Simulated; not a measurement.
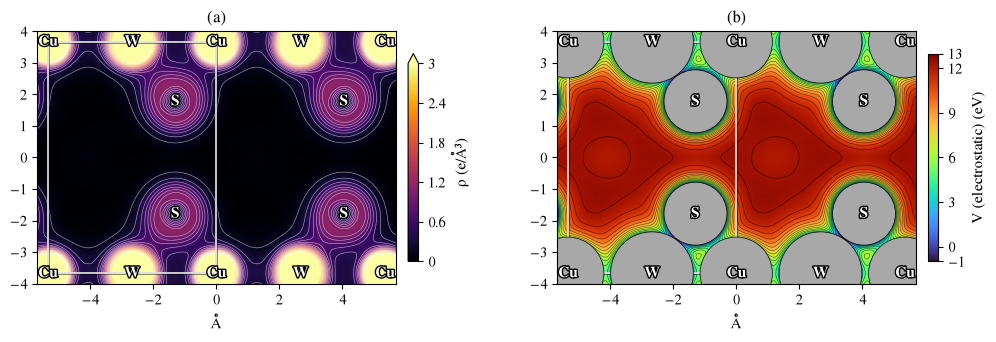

Figure 1: Cu2WS4. (a) valence pseudo-density; (b) electrostatic potential energy of an electron on the (101) plane of the conventional cell. Grey discs cover the atomic cores in the potential map.

Space group P-42m; a structure from a database of computed crystals, not necessarily the ambient phase; changed on purpose from its base cell (shift of S4 along [-1 1 0], its symmetry partners moved alike: -0.135 A in the relaxed cell; volume per atom at fixed shape 20.5230); not relaxed (largest force 1.7 eV/Å); computed pressure about −4 GPa in this cell; computed without spin polarisation.

Theory: DFT PBE+D3(BJ), scalar-relativistic, plane waves, PAW.

What does the map show?

Atoms in the plane: Cu, W and S.
Cu–S (2.29 Å): ρ at the midpoint is about 0.54 e/Å³.
W–S (2.34 Å): the density is about 0.73 e/Å³ at the midpoint.
Cu–W (2.67 Å): the density is about 0.36 e/Å³ at the midpoint.
Between the atoms the lowest density in this plane is 0.02 e/Å³.
Outside the cores the potential energy rises away from the atoms and is highest about 2.1 Å from the nearest atoms; its zero is arbitrary.

Metal or insulator at this level of theory?

It is gapped, with a Kohn–Sham gap of 0.98 eV on the k-point mesh, an upper bound to the gap of this method.

The PBE+D3(BJ) single point behind this (7 atoms in its input) took 9.5 s (wall time) on 4 threads of Arm Neoverse V2, with a peak memory of 0.65 GiB. Launch command: `dft run input.yaml --threads 4 --pin off --max-ram 8192MiB --backend cpu --events-out ev --progress --plain --runs-dir out`. The host was shared, and the program was a development build.
